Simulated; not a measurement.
Geometry relaxation, with input and output: Sn3O2 (part 3 of 3)

The same run, continued: Sn3O2 (slab, 10 atoms in the cell); DFT PBE, scalar-relativistic, plane waves, PAW, no spin polarisation; cutoff 420 eV, 9×9×1 k-mesh, Gaussian smearing of 0.05 eV. The structure derives from an entry of the Crystallography Open Database. It belongs to a series of runs on one base structure; here: (0 0 1) slab, atoms relaxed.

Geometry of the input (Å; fractional positions):
```
3.8682  0.0000  0.0000
0.0000  3.8682  0.0000
0.0000  0.0000  27.8837
Sn 0.0000  0.5000  0.2690
Sn 0.5000  0.0000  0.3676
O  0.0000  0.0000  0.4091
O  0.5000  0.5000  0.4091
Sn 0.0000  0.5000  0.4507
Sn 0.5000  0.0000  0.5493
O  0.0000  0.0000  0.5909
O  0.5000  0.5000  0.5909
Sn 0.0000  0.5000  0.6324
Sn 0.5000  0.0000  0.7310
```

**Output, continued**
```
  k-point 1: bands = ["-19.4389", "-19.4375", "-19.2191", "-19.2191", "-19.2056", "-19.2055", "-19.1880", "-19.1879", "-19.1875", "-19.1874", "-19.1160", "-19.1160", "-19.1123", "-19.1122", "-19.0978", "-19.0978", "-19.0945", "-19.0945", "-19.0786", "-19.0786", "-19.0105", "-19.0031", "-18.8755", "-18.8565", "-18.8516", "-18.8491", "-18.8387", "-18.8294", "-18.8292", "-18.8143", "-17.1265", "-17.1146", "-14.9478", "-14.9475", "-6.4226", "-6.2661", "-5.0128", "-4.3749", "-3.3520", "-3.2540", "-3.2495", "-3.2104", "-2.6439", "-1.9064", "-0.9005", "-0.8813", "-0.5215", "-0.5151", "-0.4585", "-0.1891", "0.8582", "1.8869", "2.8721", "2.8766", "3.8294", "3.9087", "4.5541", "4.5660", "4.5935", "5.4532", "6.1466", "6.1636", "6.4821", "6.6536", "6.7782"]
  k-point 2: bands = ["-19.4247", "-19.4239", "-19.2511", "-19.2510", "-19.2051", "-19.2050", "-19.1948", "-19.1947", "-19.1784", "-19.1784", "-19.1170", "-19.1170", "-19.1052", "-19.1052", "-19.1007", "-19.1007", "-19.0931", "-19.0931", "-19.0802", "-19.0802", "-18.9926", "-18.9876", "-18.9155", "-18.8988", "-18.8526", "-18.8523", "-18.8396", "-18.8296", "-18.8202", "-18.8076", "-16.8878", "-16.8759", "-15.1131", "-15.1114", "-6.1516", "-5.9961", "-4.8683", "-4.4735", "-3.4950", "-3.0450", "-3.0275", "-2.9932", "-2.8457", "-2.7431", "-1.1806", "-1.1504", "-0.8110", "-0.8077", "-0.5589", "0.0114", "0.7641", "1.7182", "2.1176", "2.1532", "3.8345", "3.8960", "4.7411", "4.8803", "4.9109", "5.3108", "6.2724", "6.5213", "6.7111", "6.7642", "6.8047"]
  k-point 14: bands = ["-19.4001", "-19.3977", "-19.3943", "-19.3920", "-19.2127", "-19.2127", "-19.1763", "-19.1763", "-19.1614", "-19.1614", "-19.1120", "-19.1117", "-19.1110", "-19.1107", "-19.1003", "-19.1003", "-19.0981", "-19.0981", "-19.0651", "-19.0651", "-18.9265", "-18.9253", "-18.9045", "-18.9037", "-18.8714", "-18.8713", "-18.8492", "-18.8460", "-18.7924", "-18.7919", "-15.7719", "-15.7588", "-15.6977", "-15.6853", "-6.1030", "-6.0661", "-6.0337", "-5.9896", "-3.2341", "-3.2059", "-2.6490", "-2.5916", "-2.4830", "-2.4340", "-0.2274", "-0.1894", "0.0421", "0.0605", "0.2076", "0.2077", "0.2771", "0.4960", "1.2066", "1.2716", "1.4957", "1.5087", "3.2652", "3.4292", "3.8308", "4.0967", "5.5119", "5.6472", "6.2471", "6.4654", "6.7639"]
--- Relaxed structure (7 steps of the walk, 7 accepted, 0 SCFs on fresh bases) ---
  F+E_penalty+E_count = -38412.52722467 eV   max|allowed force component| = 4.454e-3 eV/Å
  atoms:
    - { symbol: Sn, position: [2.8823251877565517e-17, 0.5, 0.2895546525903922] }
    - { symbol: Sn, position: [0.5, -3.983133254478635e-34, 0.36680668514409914] }
    - { symbol: O, position: [8.293747013184692e-19, 0.0, 0.4097276581436074] }
    - { symbol: O, position: [0.5, 0.5, 0.4097276581436074] }
    - { symbol: Sn, position: [8.230058943514773e-19, 0.5, 0.4512911231224638] }
    - { symbol: Sn, position: [0.5, 6.970483195337611e-34, 0.5487088752691188] }
    - { symbol: O, position: [-8.293755798561997e-19, 3.983133254478635e-34, 0.5902723412291039] }
    - { symbol: O, position: [0.5, 0.5, 0.5902723412291039] }
    - { symbol: Sn, position: [1.0654882546870924e-18, 0.5, 0.6331933140673999] }
    - { symbol: Sn, position: [0.5, 3.983133254478635e-34, 0.7104453510611041] }
```

**Trajectory as extended XYZ (Å, eV, eV/Å), 7 frames, from step=1 to step=7**
```
10
Lattice="3.8682 0.0000 0.0000 0.0000 3.8682 0.0000 0.0000 0.0000 27.8837" Properties=species:S:1:pos:R:3:forces:R:3 step=1 energy=-38412.20846
Sn    0.0000    1.9341    7.5000    0.0000   0.0000   0.3249
Sn    1.9341    0.0000   10.2491    0.0000   0.0000  -0.6871
O     0.0000    0.0000   11.4082    0.0000   0.0000   0.1832
O     1.9341    1.9341   11.4082    0.0000   0.0000   0.1832
Sn    0.0000    1.9341   12.5673    0.0000   0.0000   0.0079
Sn    1.9341    0.0000   15.3164    0.0000   0.0000  -0.0079
O     0.0000    0.0000   16.4755    0.0000   0.0000  -0.1832
O     1.9341    1.9341   16.4755    0.0000   0.0000  -0.1832
Sn    0.0000    1.9341   17.6346    0.0000   0.0000   0.6871
Sn    1.9341    0.0000   20.3837    0.0000   0.0000  -0.3249
10
Lattice="3.8682 0.0000 0.0000 0.0000 3.8682 0.0000 0.0000 0.0000 27.8837" Properties=species:S:1:pos:R:3:forces:R:3 step=2 energy=-38412.32726
Sn    0.0000    1.9341    7.6272    0.0000   0.0000   0.3726
Sn    1.9341    0.0000   10.2134    0.0000   0.0000  -0.1132
O     0.0000    0.0000   11.4182    0.0000   0.0000  -0.0807
O     1.9341    1.9341   11.4182    0.0000   0.0000  -0.0807
Sn    0.0000    1.9341   12.5779    0.0000   0.0000  -0.1007
Sn    1.9341    0.0000   15.3058    0.0000   0.0000   0.1007
O     0.0000    0.0000   16.4655    0.0000   0.0000   0.0807
O     1.9341    1.9341   16.4655    0.0000   0.0000   0.0807
Sn    0.0000    1.9341   17.6703    0.0000   0.0000   0.1132
Sn    1.9341    0.0000   20.2565    0.0000   0.0000  -0.3726
10
Lattice="3.8682 0.0000 0.0000 0.0000 3.8682 0.0000 0.0000 0.0000 27.8837" Properties=species:S:1:pos:R:3:forces:R:3 step=3 energy=-38412.46965
Sn    0.0000    1.9341    7.8236    0.0000   0.0000   0.2241
Sn    1.9341    0.0000   10.1546    0.0000   0.0000   0.2873
O     0.0000    0.0000   11.3846    0.0000   0.0000  -0.2342
O     1.9341    1.9341   11.3846    0.0000   0.0000  -0.2342
Sn    0.0000    1.9341   12.5389    0.0000   0.0000  -0.0175
Sn    1.9341    0.0000   15.3448    0.0000   0.0000   0.0175
O     0.0000    0.0000   16.4991    0.0000   0.0000   0.2342
O     1.9341    1.9341   16.4991    0.0000   0.0000   0.2342
Sn    0.0000    1.9341   17.7291    0.0000   0.0000  -0.2873
Sn    1.9341    0.0000   20.0601    0.0000   0.0000  -0.2241
10
Lattice="3.8682 0.0000 0.0000 0.0000 3.8682 0.0000 0.0000 0.0000 27.8837" Properties=species:S:1:pos:R:3:forces:R:3 step=4 energy=-38412.52267
Sn    0.0000    1.9341    7.9937    0.0000   0.0000   0.0590
Sn    1.9341    0.0000   10.2047    0.0000   0.0000  -0.1362
O     0.0000    0.0000   11.3948    0.0000   0.0000   0.0154
O     1.9341    1.9341   11.3948    0.0000   0.0000   0.0154
Sn    0.0000    1.9341   12.5511    0.0000   0.0000   0.0690
Sn    1.9341    0.0000   15.3326    0.0000   0.0000  -0.0690
O     0.0000    0.0000   16.4889    0.0000   0.0000  -0.0154
O     1.9341    1.9341   16.4889    0.0000   0.0000  -0.0154
Sn    0.0000    1.9341   17.6790    0.0000   0.0000   0.1362
Sn    1.9341    0.0000   19.8900    0.0000   0.0000  -0.0590
10
Lattice="3.8682 0.0000 0.0000 0.0000 3.8682 0.0000 0.0000 0.0000 27.8837" Properties=species:S:1:pos:R:3:forces:R:3 step=5 energy=-38412.52646
Sn    0.0000    1.9341    8.0921    0.0000   0.0000  -0.0116
Sn    1.9341    0.0000   10.2339    0.0000   0.0000   0.0744
O     0.0000    0.0000   11.4357    0.0000   0.0000  -0.0180
O     1.9341    1.9341   11.4357    0.0000   0.0000  -0.0180
Sn    0.0000    1.9341   12.5966    0.0000   0.0000  -0.0441
Sn    1.9341    0.0000   15.2871    0.0000   0.0000   0.0441
O     0.0000    0.0000   16.4480    0.0000   0.0000   0.0180
O     1.9341    1.9341   16.4480    0.0000   0.0000   0.0180
Sn    0.0000    1.9341   17.6498    0.0000   0.0000  -0.0744
Sn    1.9341    0.0000   19.7916    0.0000   0.0000   0.0116
10
Lattice="3.8682 0.0000 0.0000 0.0000 3.8682 0.0000 0.0000 0.0000 27.8837" Properties=species:S:1:pos:R:3:forces:R:3 step=6 energy=-38412.52722
Sn    0.0000    1.9341    8.0739    0.0000   0.0000  -0.0006
Sn    1.9341    0.0000   10.2279    0.0000   0.0000  -0.0045
O     0.0000    0.0000   11.4247    0.0000   0.0000  -0.0012
O     1.9341    1.9341   11.4247    0.0000   0.0000  -0.0012
Sn    0.0000    1.9341   12.5837    0.0000   0.0000   0.0027
Sn    1.9341    0.0000   15.3000    0.0000   0.0000  -0.0027
O     0.0000    0.0000   16.4590    0.0000   0.0000   0.0012
O     1.9341    1.9341   16.4590    0.0000   0.0000   0.0012
Sn    0.0000    1.9341   17.6558    0.0000   0.0000   0.0045
Sn    1.9341    0.0000   19.8098    0.0000   0.0000   0.0006
10
Lattice="3.8682 0.0000 0.0000 0.0000 3.8682 0.0000 0.0000 0.0000 27.8837" Properties=species:S:1:pos:R:3:forces:R:3 step=7 energy=-38412.52722
Sn    0.0000    1.9341    8.0739    0.0000   0.0000  -0.0006
Sn    1.9341    0.0000   10.2279    0.0000   0.0000  -0.0045
O     0.0000    0.0000   11.4247    0.0000   0.0000  -0.0012
O     1.9341    1.9341   11.4247    0.0000   0.0000  -0.0012
Sn    0.0000    1.9341   12.5837    0.0000   0.0000   0.0028
Sn    1.9341    0.0000   15.3000    0.0000   0.0000  -0.0028
O     0.0000    0.0000   16.4590    0.0000   0.0000   0.0012
O     1.9341    1.9341   16.4590    0.0000   0.0000   0.0012
Sn    0.0000    1.9341   17.6558    0.0000   0.0000   0.0045
Sn    1.9341    0.0000   19.8098    0.0000   0.0000   0.0006
```

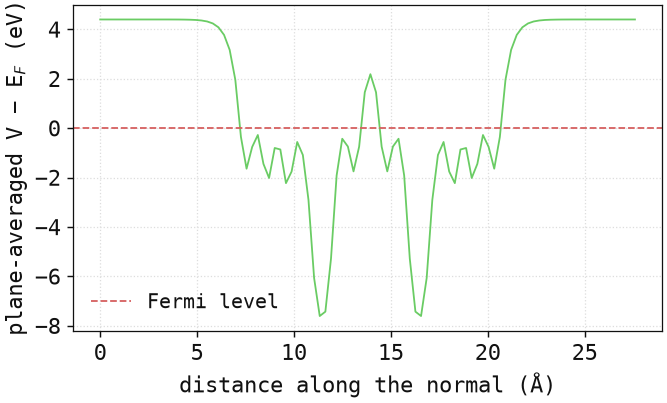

Plane average of the electrostatic potential energy of an electron across the cell, from the Fermi level. The vacuum level lies 4.40 eV above the Fermi level.

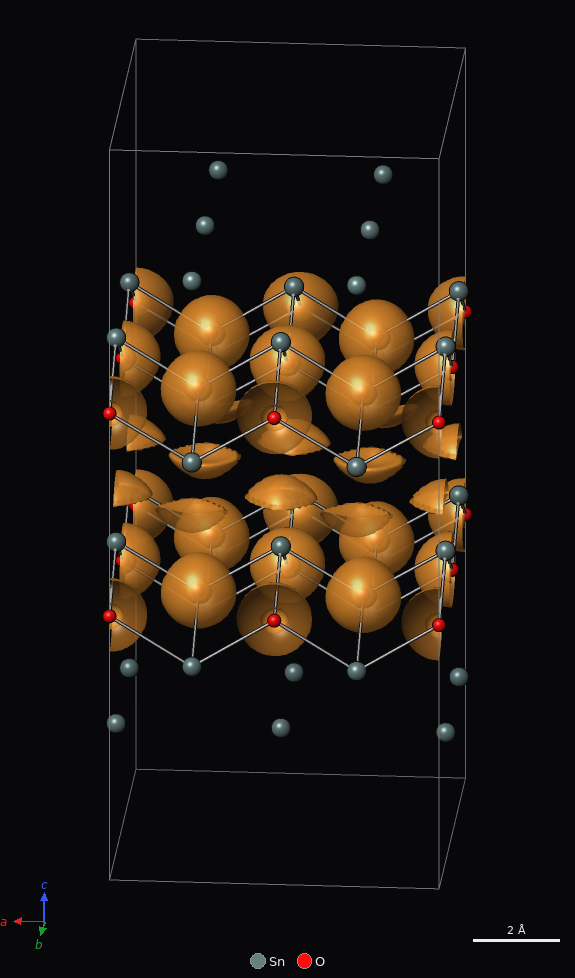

Isosurface of the ELF at 0.65 (orange), seen at an oblique angle. Only the valence region is drawn (cores and ρ < 0.01 e/Å³ removed). Sticks mark near contacts. Values along some short contacts: Sn–O (2.25 Å): the ELF is about 0.20 at the midpoint (no shared pair; the contact is polar). The fields are those of the smooth PAW valence density.

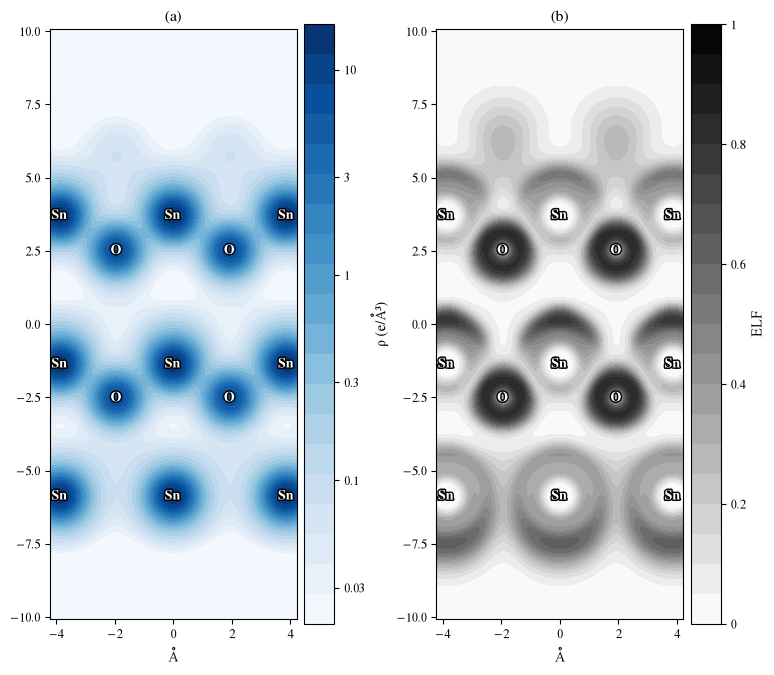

(a) valence pseudo-density; (b) ELF on the (100) plane of the calculation cell, a cut from vacuum to vacuum. Sn–O (2.25 Å): the density is about 0.45 e/Å³ at the midpoint; the ELF is about 0.20 at the midpoint (a polar contact without a shared pair, in a metal). The density dies away to nearly zero in the vacuum.

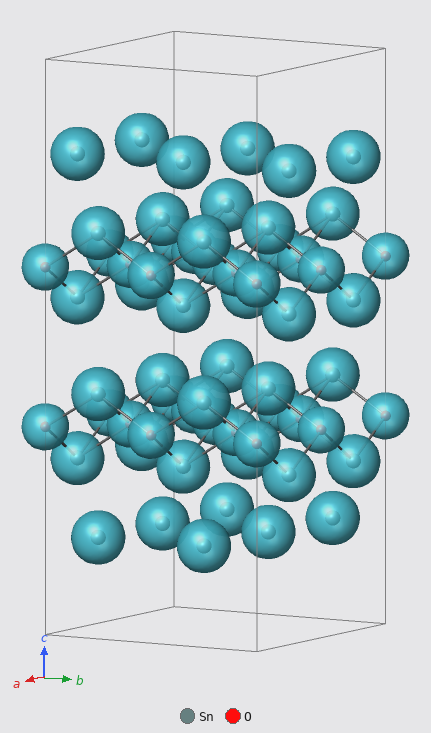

Isosurface of the valence charge density (pseudo) at 1 e/Å³ (cyan), seen at an oblique angle. Sticks mark near contacts. At this value the density breaks into separate islands; it holds about 65 % of the electrons treated as valence (semicore included). It is pinched off along the Sn–O (2.25 Å) contacts. On the grid the lowest density along these lines, outside the cores, is 0.45 e/Å³ (Sn–O, 2.25 Å).

Run time: the PBE relaxation behind this (10 atoms in its input) took 4.4 min on one thread of Intel Xeon Platinum 8259CL (Skylake/Cascade Lake), with a peak memory of 0.81 GiB. Launch command: `dft run input.yaml --threads 1 --pin off --max-ram 2560MiB --backend cpu --events-out ev --progress --plain --runs-dir out`. The host was shared, and the program was a development build.
